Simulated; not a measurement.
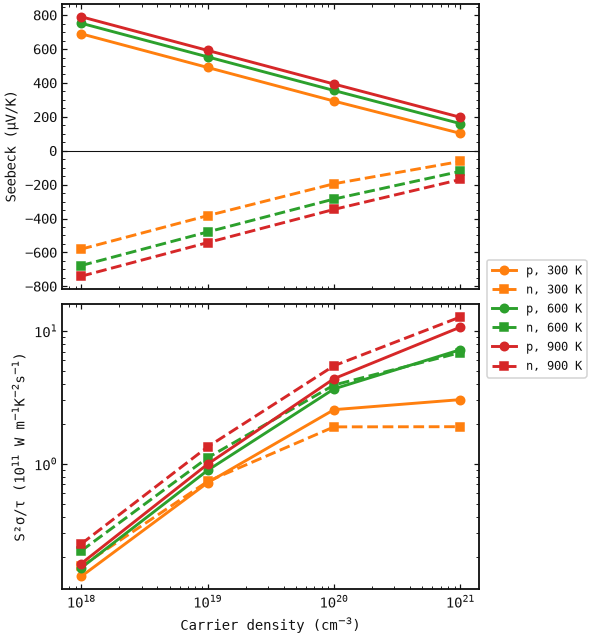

Seebeck coefficient and power factor over the relaxation time against doping (rigid bands, constant relaxation time, mean of three directions).

The input:

```
crystal:
  lattice:
    - [1.2520795491, 0.7228884647, 3.4949145914]
    - [-1.2520795491, 0.7228884647, 3.4949145914]
    - [0.0, -1.4457769294, 3.4949145914]
  atoms:
    - { symbol: B, position: [0.9996198853, 0.9996198853, 0.9996198853] }
    - { symbol: "N", position: [0.3328131147, 0.3328131147, 0.3328131147] }
basis:
  ecutwfc: 420
kpoints:
  mp_grid: { grid: [12, 12, 12] }
hamiltonian:
  xc: pbesol
scf:
  occupations: { method: gaussian, width: 0.02 }
output:
  eigenvalues: true
  states_by_energy: {}
checkpoint:
  read: start.run
  write: ck
  compress: false
  write_wavefunctions: false
  write_every: 100000
```

Command:
```bash
dft run input.yaml --threads 1 --pin off --max-ram 3072MiB --backend cpu --events-out ev --progress --plain --runs-dir out
```

Q: What are the Seebeck coefficients at 300 K and 10¹⁹ cm⁻³, and what do they say about the bands?

A: At 300 K and 10¹⁹ cm⁻³ the Seebeck coefficient is 491 μV/K for holes and −383 μV/K for electrons; the larger size for holes shows the larger density-of-states mass of the valence band.

Q: How does the Seebeck coefficient move with doping and temperature?

A: At 300 K it goes from 690 to 103 μV/K for holes and from −580 to −63 μV/K for electrons between 10¹⁸ cm⁻³ and 10²¹ cm⁻³, so its size falls as carriers are added. At 10¹⁹ cm⁻³ the hole value goes from 491 to 592 μV/K on heating to 900 K.

Q: Which case has the largest power factor over τ?

A: The largest power factor over τ is for n type at 10²¹ cm⁻³ and 900 K, about 13 × 10¹¹ W m⁻¹ K⁻² s⁻¹.

The bands are interpolated from a finite k mesh, so the values are approximate.

The run behind this (2 atoms in its input, 2 SCF iterations) took 2.9 min of wall time on one thread of Arm Neoverse V1, with a peak memory of 0.76 GiB. The host was shared, and the program was a development build.
